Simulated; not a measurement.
Single-point calculation of Ta12N (part 2 of 2)

Ta12N (slab, 13 atoms in the cell); DFT PBE+D3(BJ), scalar-relativistic, plane waves, PAW, PAW set soft_1, no spin polarisation; cutoff 420 eV, 6×6×1 k-mesh, Gaussian smearing of 0.1 eV. The structure derives from an entry of the Crystallography Open Database.

Geometry of the input (Å; fractional positions):
```
5.9136  0.0000  0.0000
-2.9568  5.1213  0.0000
0.0000  0.0000  22.1284
Ta 0.3333  0.1667  0.1808
Ta 0.3333  0.6667  0.1808
Ta 0.8333  0.1667  0.1808
Ta 0.8333  0.6667  0.1808
Ta 0.1667  0.3333  0.2899
Ta 0.1667  0.8333  0.2899
Ta 0.6667  0.3333  0.2899
Ta 0.6667  0.8333  0.2899
Ta 0.0000  0.0000  0.3990
Ta 0.0000  0.5000  0.3990
Ta 0.5000  0.0000  0.3990
Ta 0.5000  0.5000  0.3990
N  0.0000  0.0000  0.5481
```

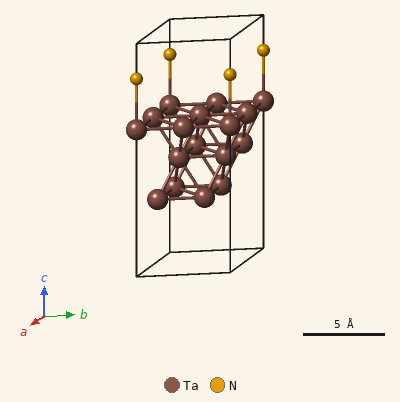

Figure 1. The structure (ball-and-stick view of the cell of the calculation, with the vacuum cut short, seen slightly off an axis). An atom can appear more than once, as a periodic image.

### Output, continued
```
--- Forces (eV/Å), atoms counted from 1 ---
  atom   1  Ta    -0.00925769    -0.00534493    -0.12934482
  atom   2  Ta    -0.00000000    -0.00000000    -0.11930044
  atom   3  Ta     0.00925769    -0.00534493    -0.12934482
  atom   4  Ta    -0.00000000     0.01068986    -0.12934482
  atom   5  Ta    -0.00000000     0.01130557    -0.02881314
  atom   6  Ta     0.00979091    -0.00565278    -0.02881314
  atom   7  Ta     0.00000000     0.00000000     0.05842135
  atom   8  Ta    -0.00979091    -0.00565278    -0.02881314
  atom   9  Ta     0.00000000     0.00000000     2.01941136
  atom  10  Ta    -0.04892096    -0.02824453     0.23426963
  atom  11  Ta    -0.00000000     0.05648906     0.23426963
  atom  12  Ta     0.04892096    -0.02824453     0.23426963
  atom  13  N     -0.00000000    -0.00000000    -2.18687661
  max |Σ_I F_I| component: 9.37e-6 eV/Å
--- Band table (eV; the first three rows and the last of 7) ---
  k-point 0: bands = ["-65.2915", "-65.2252", "-65.2252", "-65.2196", "-65.2025", "-65.1337", "-65.1337", "-65.1304", "-65.0798", "-65.0276", "-65.0147", "-65.0147", "-32.1911", "-32.1911", "-32.1733", "-32.1430", "-32.1173", "-32.1173", "-32.1002", "-32.0625", "-32.0625", "-32.0619", "-31.8443", "-31.7452", "-31.7452", "-31.7128", "-31.6270", "-31.6270", "-31.6190", "-31.5261", "-31.5079", "-31.5079", "-31.4300", "-31.4274", "-31.4274", "-31.3860", "-31.3811", "-31.3811", "-31.3279", "-31.3007", "-31.3007", "-31.2978", "-31.2907", "-31.2907", "-31.2190", "-31.2190", "-31.1295", "-31.1295", "-8.8984", "-5.0616", "-3.4463", "-2.4083", "-1.6874", "-1.6874", "-1.6842", "-1.5335", "-1.5335", "-1.5287", "-0.8148", "-0.8148", "-0.8102", "-0.5566", "-0.5566", "-0.5551", "0.7134", "0.7146", "0.7146", "1.7365", "2.0064", "2.0064", "2.0124", "2.0488", "2.4080", "2.4743", "2.4743", "2.5868", "2.6798", "2.6798", "2.8071", "2.8767", "2.8767", "3.1856", "3.1856", "3.2659", "3.2711", "3.2711", "3.3579", "3.3579", "3.5909", "3.6225", "3.6835", "3.6835", "4.4026", "4.4249", "4.4249", "5.0066", "5.0233"]
  k-point 1: bands = ["-65.2870", "-65.2289", "-65.2252", "-65.2205", "-65.1978", "-65.1378", "-65.1338", "-65.1311", "-65.0760", "-65.0291", "-65.0171", "-65.0147", "-32.1611", "-32.1528", "-32.1306", "-32.1256", "-32.0913", "-32.0849", "-32.0680", "-32.0336", "-32.0331", "-32.0116", "-31.8413", "-31.7675", "-31.7553", "-31.7304", "-31.6199", "-31.6188", "-31.6088", "-31.5521", "-31.5379", "-31.4983", "-31.4745", "-31.4744", "-31.4149", "-31.3805", "-31.3697", "-31.3660", "-31.3639", "-31.3314", "-31.3282", "-31.3240", "-31.3090", "-31.2856", "-31.2557", "-31.2338", "-31.1851", "-31.1404", "-8.8978", "-4.8140", "-3.1966", "-2.1431", "-1.8067", "-1.5225", "-1.5203", "-1.4700", "-1.3405", "-1.3373", "-0.7259", "-0.5614", "-0.5583", "-0.4117", "-0.3974", "-0.3964", "0.7566", "0.7574", "0.7827", "1.6685", "1.9254", "2.0183", "2.0533", "2.0823", "2.2844", "2.3579", "2.3752", "2.4225", "2.4527", "2.5008", "2.5748", "2.7775", "3.0342", "3.0982", "3.1077", "3.1214", "3.2098", "3.3184", "3.3474", "3.3492", "3.3995", "3.4227", "3.5420", "3.5912", "3.8698", "4.0441", "4.0504", "4.6936", "4.7337"]
  k-point 2: bands = ["-65.2747", "-65.2408", "-65.2253", "-65.2211", "-65.1852", "-65.1503", "-65.1338", "-65.1314", "-65.0659", "-65.0358", "-65.0205", "-65.0147", "-32.0865", "-32.0784", "-32.0750", "-32.0310", "-32.0223", "-32.0132", "-31.9830", "-31.9632", "-31.9621", "-31.8742", "-31.8390", "-31.7943", "-31.7869", "-31.7678", "-31.6238", "-31.6101", "-31.6037", "-31.5957", "-31.5811", "-31.5467", "-31.5460", "-31.5284", "-31.4599", "-31.4571", "-31.4126", "-31.4123", "-31.3784", "-31.3509", "-31.3505", "-31.3447", "-31.3411", "-31.3305", "-31.2890", "-31.2735", "-31.2551", "-31.1706", "-8.8968", "-4.1268", "-2.5287", "-2.2977", "-1.4348", "-1.4061", "-1.1264", "-1.1239", "-0.8701", "-0.8670", "-0.5467", "0.0002", "0.0004", "0.0034", "0.1661", "0.1672", "0.8367", "0.8379", "0.9649", "1.3064", "1.5759", "1.6137", "1.6336", "1.7678", "1.8435", "2.2137", "2.2465", "2.2632", "2.3708", "2.4255", "2.4447", "2.4903", "2.5263", "2.5964", "2.6746", "2.7235", "2.8238", "2.8939", "2.9130", "3.1414", "3.2388", "3.2559", "3.5629", "3.5983", "3.6965", "3.7431", "4.2711", "4.3478", "4.3912"]
  k-point 6: bands = ["-65.2508", "-65.2508", "-65.2457", "-65.2146", "-65.1603", "-65.1600", "-65.1568", "-65.1237", "-65.0526", "-65.0370", "-65.0369", "-65.0104", "-31.9986", "-31.9946", "-31.9833", "-31.9528", "-31.9392", "-31.9355", "-31.8875", "-31.8868", "-31.8774", "-31.8235", "-31.8093", "-31.7907", "-31.7817", "-31.7711", "-31.7710", "-31.7124", "-31.7112", "-31.7106", "-31.5789", "-31.5533", "-31.5522", "-31.5420", "-31.5302", "-31.4690", "-31.4679", "-31.4476", "-31.3797", "-31.3770", "-31.3761", "-31.3752", "-31.3306", "-31.3283", "-31.3278", "-31.2782", "-31.2742", "-31.2713", "-8.8960", "-2.6088", "-2.6085", "-2.6077", "-1.2432", "-1.2417", "-1.2416", "0.0106", "0.0392", "0.0638", "0.0651", "0.0655", "0.0663", "0.7260", "0.7344", "0.7353", "0.7890", "0.8006", "0.9463", "0.9513", "0.9534", "1.0145", "1.0291", "1.0311", "1.6848", "1.7068", "1.7120", "1.7129", "1.7290", "1.7313", "1.9218", "2.2201", "2.2608", "2.2902", "2.3801", "2.4199", "2.5442", "2.5935", "3.1865", "3.2129", "3.2515", "3.6041", "3.6078", "3.6199", "3.9970", "4.0137", "4.0952", "4.4851", "4.5007"]
```

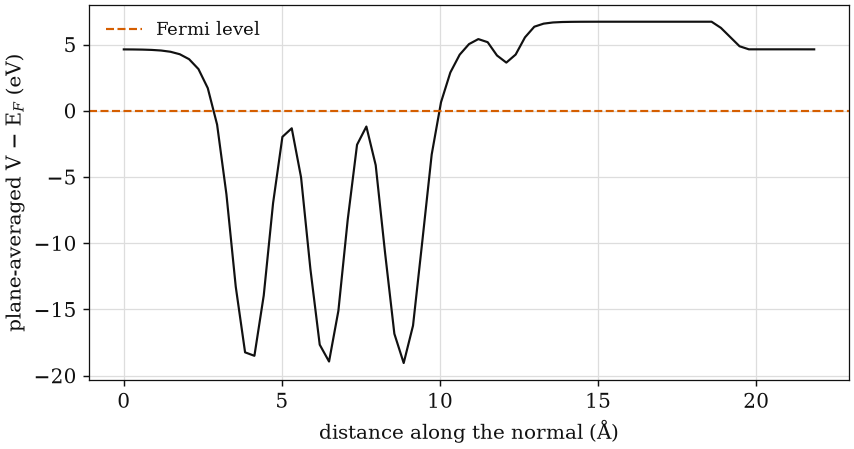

Figure 2. Plane average of the electrostatic potential energy of an electron across the cell, from the Fermi level. The vacuum level lies 6.73 eV above the Fermi level on the upper side and 4.65 eV on the lower.

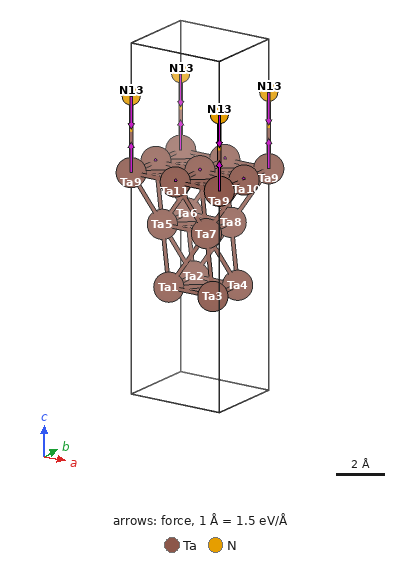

Figure 3. Forces on the atoms as pink arrows (ball-and-stick view of the cell of the calculation, with the vacuum cut short, seen slightly off an axis; atoms are numbered from 1 in the order of the input); the smallest are left out. The largest act on N13 (2.19 eV/Å); Ta9 (2.02 eV/Å). The geometry is not a stationary point of this energy.

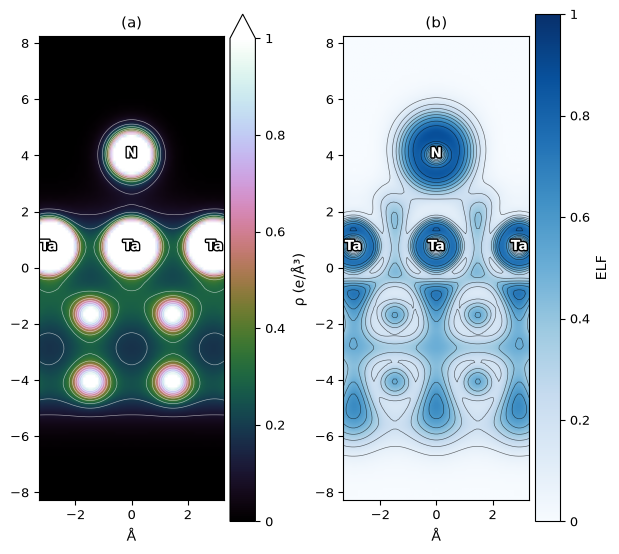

Figure 4. (a) valence electron density; (b) electron localisation function on the (11̄0) plane of the calculation cell, a cut from vacuum to vacuum. Atoms in the plane: Ta and N. Ta–Ta (2.96 Å): the density is about 0.29 e/Å³ at the midpoint; the ELF is about 0.35 at the midpoint; no localised pair between them. The density dies away to nearly zero in the vacuum. The strong features right at Ta lie inside the PAW spheres (semicore, d or f shells) and say nothing about bonding. The fields are those of the smooth PAW valence density.

### Summary

```json
{"quantity": "outcome", "value": "converged"}
{"quantity": "electrons treated", "value": "161"}
{"quantity": "free energy", "value": "−119569.6210 eV"}
{"quantity": "work function, top face", "value": "6.73 eV"}
{"quantity": "work function, bottom face", "value": "4.65 eV"}
{"quantity": "Fermi energy", "value": "2.517 eV"}
{"quantity": "gap on the k-point mesh", "value": "none (metallic)"}
{"quantity": "work function (upper face)", "value": "6.73 eV"}
{"quantity": "largest force (length of the vector)", "value": "2.187 eV/Å"}
{"quantity": "wall time", "value": "66 s (CPU time 2.2 min)"}
{"quantity": "peak memory", "value": "1.1 GiB"}
```

### Notes

Warnings of the run: the exchange-correlation potential is rough where the density is thin. Spin–orbit coupling is left out, which matters for Ta. The cell holds an odd number of electrons but the run has no spin polarisation.

Hardware used: 2 threads of Arm Neoverse N1. The host was shared, and the program was a development build.
